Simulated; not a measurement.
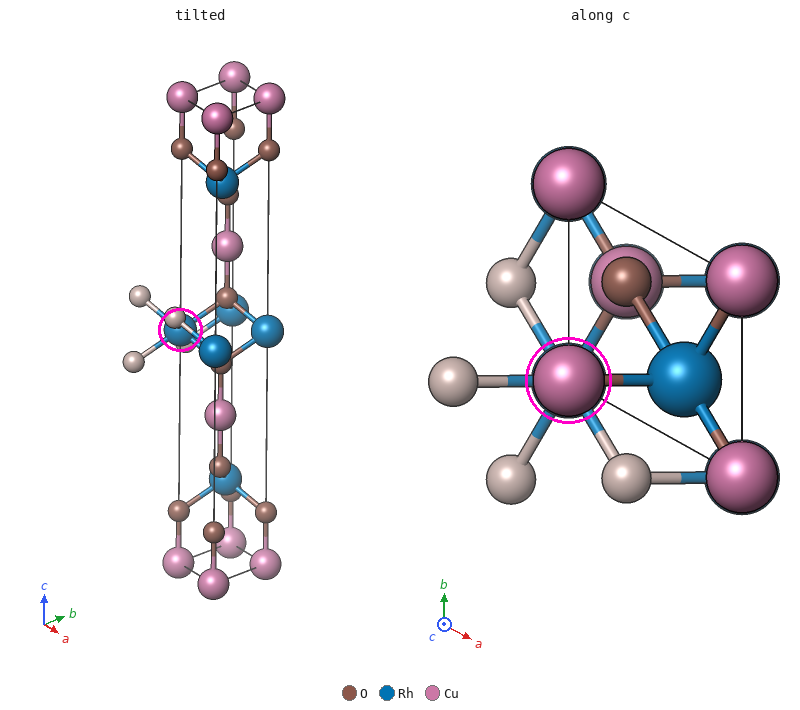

The image is a ball-and-stick drawing of a crystal, viewed slightly off an axis and along the c axis. The lines enclose the drawn cell (a repeat of the simulation cell); boundary atoms appear with their images. The neighbours of the ringed atom that lie outside the box are added in fainter colours.

Edges and angles: a = 3.08 Å, b = 3.05 Å, c = 17.17 Å, α = 89.57°, β = 88.85°, γ = 119.13°.

Count the atoms and give the formula.

Answer. CuRhO$_{2}$. The cell holds 3 Cu, 3 Rh, 6 O, counting shared atoms by their share.

Which atoms are bonded to Cu?

Answer. Each Cu has two O in a linear arrangement at about 1.9 Å. Some metal-metal contacts may not be counted.

How do the bonded atoms link up through the crystal?

Answer. The bonds build a three-dimensional framework.

Which higher symmetry does the arrangement come close to?

Answer. Strictly the space group is P-1 (No. 2, within 0.01 Å). It is a distorted form of a rhombohedral (trigonal R) structure, space group R-3m (No. 166) within 0.25 Å: delafossite (3R) type.

The structure comes from a structure as deposited in the Crystallography Open Database. The cell was then strained or its atoms displaced on purpose. It went into a calculation with the program.

At this level of theory the run's own cell isn't at rest (forces up to 1.4 eV/Å), so its distances can differ from those at equilibrium, the more so the softer the solid.

The run behind this (4 atoms in its input) took 2.2 min (wall time) on one thread of Arm Neoverse V1, with a peak memory of 1.4 GiB. The command was `dft run input.yaml --threads 1 --pin off --max-ram 4096MiB --backend cpu --events-out ev --progress --plain --runs-dir out`. The host was shared, and the program was a development build.
